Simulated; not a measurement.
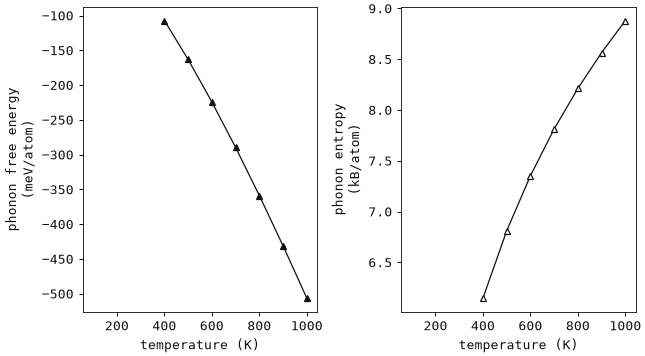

Plotted: phonon free energy and phonon entropy against temperature for TePd, space group P6_3/mmc (No. 194).

Cell as given: a = 4.159 Å, b = 4.159 Å, c = 5.610 Å, α = 90.00°, β = 90.00°, γ = 120.00°; 4 atoms.

How it was computed, with an electronic-structure code: plane-wave density functional theory, PAW datasets, Gaussian smearing 0.15 eV: harmonic lattice thermodynamics at fixed volume from displacements in the supercell given; kB is Boltzmann's constant. Level: PBEsol, collinear spin. The state reached is without moments.

| setting | value |
| --- | --- |
| PAW set | soft_2 |
| wave cutoff | 420 eV |
| symmetry use | detected |
| k mesh of unit cell | 10×10×6 |
| supercell | (2, 2, 2) |

The points at temperature 100 K, 200 K and 300 K are left out of the plot. What values does the calculation give there?

| temperature (K) | phonon free energy (meV/atom) | phonon entropy (kB/atom) |
| --- | --- | --- |
| 100 | 12 | 2.271 |
| 200 | −17 | 4.130 |
| 300 | −58 | 5.302 |

Note: a metal or a gap under 0.1 eV, low and unstable modes depend on mesh and smearing.

The PBEsol phonon run behind this took 14 min (wall time) on 4 threads of Intel Xeon Platinum 8175M (Skylake/Cascade Lake), with a peak memory of 5.8 GiB. Launch command: `dft run input.yaml --threads 4 --pin off --max-ram 7168MiB --backend cpu --events-out ev --progress --plain --runs-dir out`. The host was shared with other jobs. The program was a development build.
